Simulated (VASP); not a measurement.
**KCaF$_{3}$: a changed input and its effect**

System: KCaF$_{3}$ (5 atoms in the cell).
Method of the first run: Kohn-Sham DFT of a periodic cell, LDA, VASP PAW LDA potentials, recommended, no spin polarisation (VASP 6.6.1).

The structure derives from a Materials Project entry. 

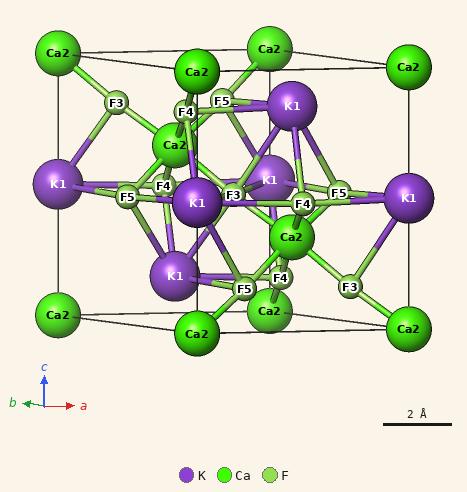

The input geometry (ball-and-stick view of the cell 3 times as large as that of the calculation, set on its symmetry axes, seen at an oblique angle; atoms are numbered from 1 in the order of the input).

INCAR, the first run:
```
SYSTEM = KCaF3
ALGO = Normal
EDIFF = 1E-6
ENCUT = 520
ISIF = 2
ISMEAR = 0
LASPH = .True.
LCHARG = .False.
LREAL = .False.
LWAVE = .False.
NBANDS = 28
NELM = 100
PREC = Accurate
SIGMA = 0.05
```

KPOINTS, the first run:
```
k-points
0
Gamma
  6 6 6
  0 0 0
```

POSCAR, the first run:
```
KCaF3
1.0
    4.4817260000      0.0000000000      0.0000000000
    0.0000000000      4.4817260000      0.0000000000
    0.0000000000      0.0000000000      4.4817260000
K Ca F
1 1 3
Direct
    0.5000000000      0.5000000000      0.5000000000
    0.0000000000      0.0000000000      0.0000000000
   -0.0128823197      0.4871176803     -0.0128823197
   -0.0128823197     -0.0128823197      0.4871176803
    0.4871176803     -0.0128823197     -0.0128823197
```

Command:
```bash
cat potpaw_LDA.64/K_sv/POTCAR potpaw_LDA.64/Ca_sv/POTCAR potpaw_LDA.64/F/POTCAR > POTCAR
mpirun -np 1 vasp_std > vasp.out
```

Hardware: 1 thread of Intel Xeon @ 2.50GHz (Skylake/Cascade Lake), 64 GiB of memory available, shared host.

OSZICAR and lines of OUTCAR (the first run):
```
N       E                     dE             d eps       ncg     rms          rms(c)
DAV:   1     0.375812566528E+03    0.37581E+03   -0.21136E+04  1792   0.139E+03
DAV:   2    -0.534687053538E+01   -0.38116E+03   -0.37210E+03  2168   0.395E+02
DAV:   3    -0.287784438889E+02   -0.23432E+02   -0.23346E+02  2276   0.991E+01
DAV:   4    -0.304008499575E+02   -0.16224E+01   -0.16200E+01  3296   0.166E+01
DAV:   5    -0.304106677315E+02   -0.98178E-02   -0.98174E-02  2224   0.154E+00    0.968E+00
DAV:   6    -0.278838093125E+02    0.25269E+01   -0.10552E+01  2044   0.181E+01    0.404E+00
DAV:   7    -0.277156353465E+02    0.16817E+00   -0.51149E-01  2904   0.502E+00    0.232E+00
DAV:   8    -0.275939795104E+02    0.12166E+00   -0.18806E-01  2312   0.350E+00    0.439E-01
DAV:   9    -0.275913122708E+02    0.26672E-02   -0.30702E-02  2824   0.109E+00    0.221E-01
DAV:  10    -0.275911558953E+02    0.15638E-03   -0.38633E-03  2372   0.390E-01    0.936E-02
DAV:  11    -0.275910958476E+02    0.60048E-04   -0.18221E-04  2724   0.106E-01    0.434E-02
DAV:  12    -0.275910876247E+02    0.82229E-05   -0.57669E-05  2604   0.458E-02    0.399E-03
DAV:  13    -0.275910883066E+02   -0.68196E-06   -0.47951E-06  2484   0.129E-02
   1 F= -.27591088E+02 E0= -.27591088E+02  d E =-.283882E-21
[... from OUTCAR:]
  free energy    TOTEN  =       -27.59108831 eV
  energy without entropy =      -27.59108831  energy(sigma->0) =      -27.59108831
 E-fermi :  -2.6703     XC(G=0):  -9.1353     alpha+bet : -8.1440
  free  energy   TOTEN  =       -27.5910883066 eV
  energy  without entropy=      -27.5910883066  energy(sigma->0) =      -27.59108831
```

The input of the second run differs as follows (lines with − go, lines with + come):
```diff
+EDIFF = 1E-7
-EDIFF = 1E-6
-LCHARG = .False.
+LCHARG = .True.
+LELF = .True.
+LVHAR = .True.
-k-points
+regular mesh
-   -0.0128823197      0.4871176803     -0.0128823197
-   -0.0128823197     -0.0128823197      0.4871176803
-    0.4871176803     -0.0128823197     -0.0128823197
+    0.0032205799      0.5032205799      0.0032205799
+    0.0032205799      0.0032205799      0.5032205799
+    0.5032205799      0.0032205799      0.0032205799
```

What does this change do to the results?

With the same functional and potentials, the second run lies 5.4 meV per atom lower. The pressure goes from −4.86 to −5.10 GPa. The largest force goes from 0.674 to 0.168 eV/Å. The SCF takes 15 iterations against 13.

OSZICAR and lines of OUTCAR (the second run):
```
N       E                     dE             d eps       ncg     rms          rms(c)
DAV:   1     0.375961834261E+03    0.37596E+03   -0.21133E+04  1792   0.139E+03
DAV:   2    -0.521541774562E+01   -0.38118E+03   -0.37200E+03  2140   0.395E+02
DAV:   3    -0.287978096902E+02   -0.23582E+02   -0.23495E+02  2300   0.995E+01
DAV:   4    -0.304182909269E+02   -0.16205E+01   -0.16179E+01  3252   0.166E+01
DAV:   5    -0.304273235368E+02   -0.90326E-02   -0.90323E-02  2196   0.150E+00    0.967E+00
DAV:   6    -0.279087160041E+02    0.25186E+01   -0.10512E+01  2044   0.180E+01    0.403E+00
DAV:   7    -0.277420601943E+02    0.16666E+00   -0.51241E-01  2888   0.498E+00    0.232E+00
DAV:   8    -0.276211106296E+02    0.12095E+00   -0.18806E-01  2296   0.347E+00    0.442E-01
DAV:   9    -0.276183224686E+02    0.27882E-02   -0.31540E-02  2804   0.109E+00    0.224E-01
DAV:  10    -0.276181597858E+02    0.16268E-03   -0.44119E-03  2380   0.407E-01    0.961E-02
DAV:  11    -0.276180918677E+02    0.67918E-04   -0.18081E-04  2696   0.101E-01    0.439E-02
DAV:  12    -0.276180831421E+02    0.87256E-05   -0.61023E-05  2696   0.463E-02    0.412E-03
DAV:  13    -0.276180838383E+02   -0.69624E-06   -0.53771E-06  2620   0.139E-02    0.397E-03
DAV:  14    -0.276180837606E+02    0.77738E-07   -0.10186E-06  2316   0.637E-03    0.494E-04
DAV:  15    -0.276180837600E+02    0.58799E-09   -0.50611E-08  1452   0.158E-03
   1 F= -.27618084E+02 E0= -.27618084E+02  d E =-.131115E-14
[... from OUTCAR:]
  free energy    TOTEN  =       -27.61808376 eV
  energy without entropy =      -27.61808376  energy(sigma->0) =      -27.61808376
 E-fermi :  -2.7269     XC(G=0):  -9.1377     alpha+bet : -8.1440
  free  energy   TOTEN  =       -27.6180837600 eV
  energy  without entropy=      -27.6180837600  energy(sigma->0) =      -27.61808376
```

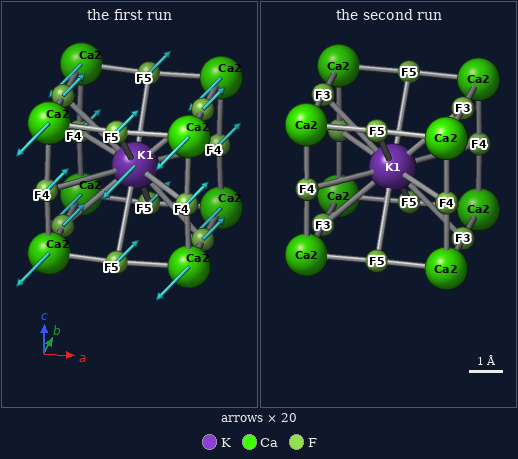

The two input geometries at one scale (ball-and-stick view of the cell of the calculation, seen at an oblique angle). The teal arrows on the first give the shifts of the atoms relative to the cell, with their mean removed, magnified 20 times. The largest moves, 0.075 Å, are those of K1 and Ca2. Largest moves by element: Ca 0.075 Å, K 0.075 Å, F 0.050 Å. (The mean shift of all atoms is removed.) The cell doesn't change. Among the contacts that change: K1–F3 3.251 → 3.149 Å, Ca2–F3 2.300 → 2.227 Å.

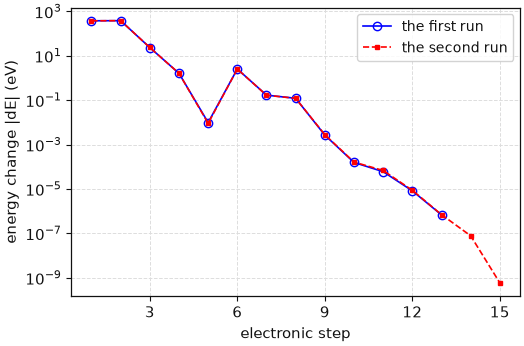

Convergence of the two runs: energy change |dE| against the electronic step. The first run takes 13 steps in all, and the second run takes 15.

The two runs side by side:

```csv
quantity,the first run,the second run
outcome,converged,converged
free energy per atom (eV),−5.5182,−5.5236
gap on the mesh (eV),5.79,5.79
pressure (GPa),−4.86,−5.10
largest force (eV/Å),0.674,0.168
SCF iterations,13,15
irreducible k-points,32,32
plane waves at Γ,2469,2469
```

For both runs: Points of doubt noted for this run: lda forms differ. For the second run: The cell is under a tension of 5.1 GPa at this level, so it is not at its volume of zero pressure.

Time and hardware: of two timed runs behind this (LDA single point; inputs of 5 atoms), the shorter took 49 s of wall time and the longer 58 s, on one MPI rank of Intel Xeon Platinum 8259CL (Skylake/Cascade Lake). The machines were shared, so the times are rough.
